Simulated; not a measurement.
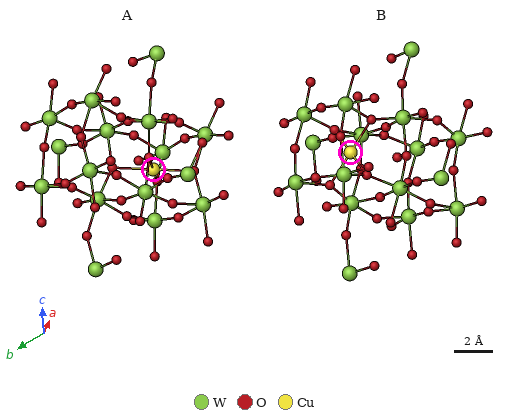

The two relaxed end points of a path for a defect cell of composition CuW$_{4}$O$_{12}$ (17 atoms in the cell). A ball-and-stick model of the atoms within 6.1 Å of the middle of the path, seen from a free direction. The moving atom is ringed, with any periodic copies. Bonds to atoms that aren't drawn are left out.

These are results of DFT PBE, scalar-relativistic, plane waves, PAW, not measurements.

The input:
```yaml
crystal:
  lattice:
    - [-3.8261309343, 3.8261309343, 3.8261309343]
    - [3.8261309343, -3.8261309343, 3.8261309343]
    - [3.8261309343, 3.8261309343, -3.8261309343]
  atoms:
    - { symbol: W, position: [-0.0117448041, 0.491148001, 0.4715418618] }
    - { symbol: W, position: [0.5196373872, 0.0167635125, 0.5285182103] }
    - { symbol: W, position: [0.4803282323, 0.5088055874, -0.0029090841] }
    - { symbol: W, position: [0.0117448041, -0.0168311802, 0.0029090841] }
    - { symbol: O, position: [0.2143572013, 0.7520693946, 0.4663086957] }
    - { symbol: O, position: [0.7858494065, 0.2481209403, 0.5338405489] }
    - { symbol: O, position: [0.7856930539, 0.7518790597, 0.0377679167] }
    - { symbol: O, position: [0.2141731336, 0.2478603328, -0.0377032313] }
    - { symbol: O, position: [0.2957604742, 0.495362331, 0.6993264677] }
    - { symbol: O, position: [0.7044350085, -0.0963741757, 0.6997642554] }
    - { symbol: O, position: [0.7038959047, 0.504603592, 0.3003803247] }
    - { symbol: O, position: [0.2960107074, 0.0962921506, 0.300735987] }
    - { symbol: O, position: [0.0450441931, 0.7521360055, 0.7910745505] }
    - { symbol: O, position: [0.5388617787, 0.2479039213, 0.7929712593] }
    - { symbol: O, position: [0.4611546856, 0.7539529209, 0.2089981994] }
    - { symbol: O, position: [-0.0449949079, 0.245914766, 0.2071097781] }
    - { symbol: Cu, position: [0.5001691124, 0.5000538266, 0.5002626359] }
basis:
  ecutwfc: 420
  xc_grid: 2
kpoints:
  mp_grid: { grid: [3, 3, 3], shift: [0.0, 0.0, 0.0] }
hamiltonian:
  xc: pbe
scf:
  occupations: { method: gaussian, width: 0.02 }
output:
  forces: true
neb:
  images: 3
  f_tol: 0.05
  max_iterations: 70
  order_check: false
  final_atoms:
    - { symbol: W, position: [0.0167635125, 0.4882453022, 0.4971261253] }
    - { symbol: W, position: [0.491148001, 0.0196061392, 0.5028928051] }
    - { symbol: W, position: [0.5088055874, 0.5117146715, 0.0284773551] }
    - { symbol: W, position: [-0.0168311802, -0.0197402643, -0.0285759843] }
    - { symbol: O, position: [0.2481209403, 0.7142803914, 0.4622715338] }
    - { symbol: O, position: [0.7520693946, 0.2857606989, 0.5377121933] }
    - { symbol: O, position: [0.7518790597, 0.714111143, -0.0338139943] }
    - { symbol: O, position: [0.2478603328, 0.2855635641, 0.0336871992] }
    - { symbol: O, position: [0.2479039213, 0.454932662, 0.7090421425] }
    - { symbol: O, position: [0.7521360055, -0.038938545, 0.7070918124] }
    - { symbol: O, position: [0.7539529209, 0.5449547214, 0.2927982352] }
    - { symbol: O, position: [0.245914766, 0.0388049879, 0.2909096739] }
    - { symbol: O, position: [0.0962921506, 0.7955561636, 0.8002814433] }
    - { symbol: O, position: [0.504603592, 0.2042232673, 0.8007076873] }
    - { symbol: O, position: [0.495362331, 0.7960358634, 0.1996018568] }
    - { symbol: O, position: [-0.0963741757, 0.2038615689, 0.1991908157] }
    - { symbol: Cu, position: [0.5000538266, 0.9997911907, 0.9998847142] }
```

Command:
```bash
dft run input.yaml --threads 4 --pin off --max-ram 8192MiB --backend cpu --events-out ev --progress --plain --runs-dir out
```

What barrier does the band find between them, and by what path?

The barrier is about 0.64 eV in both directions, with image 2 at the top; the ends have the same energy. The Cu atom travels furthest, 3.82 Å from end to end, along [0 1 1], on a straight line. At the highest image its nearest neighbour (O) is 1.86 Å away, against 2.18 Å at the start, and the surrounding atoms stand up to 0.26 Å off the mean of their end positions. The band converged in 23 iterations. The largest component of the band force went from 2.7 to 0.04 eV/Å. The climbing image converged on the top of the path. Its curvatures weren't checked.

Energies of the converged images:

```csv
image,path (Å),E (eV)
0,0.00,0.000
1,1.05,0.309
2,2.10,0.641
3,3.35,0.255
4,4.61,0.000
```

The geometry at the top of the path:

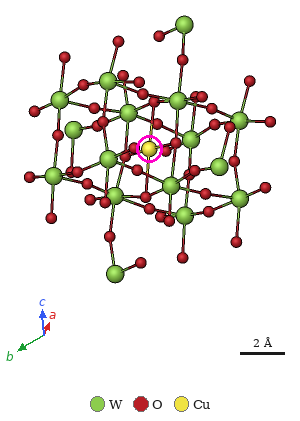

Limits of the set-up: the cell has an odd number of electrons but was run without spin polarisation; the periodic images lie only 6.6 Å apart, so the values are limited by the cell's size.

A run of the PBE path search behind this (17 atoms in its input) needed 9.6 min of wall time on 4 threads of Intel Xeon Platinum 8259CL (Skylake/Cascade Lake), with a peak memory of 1.4 GiB. The host was shared with other jobs. The program was a development build.
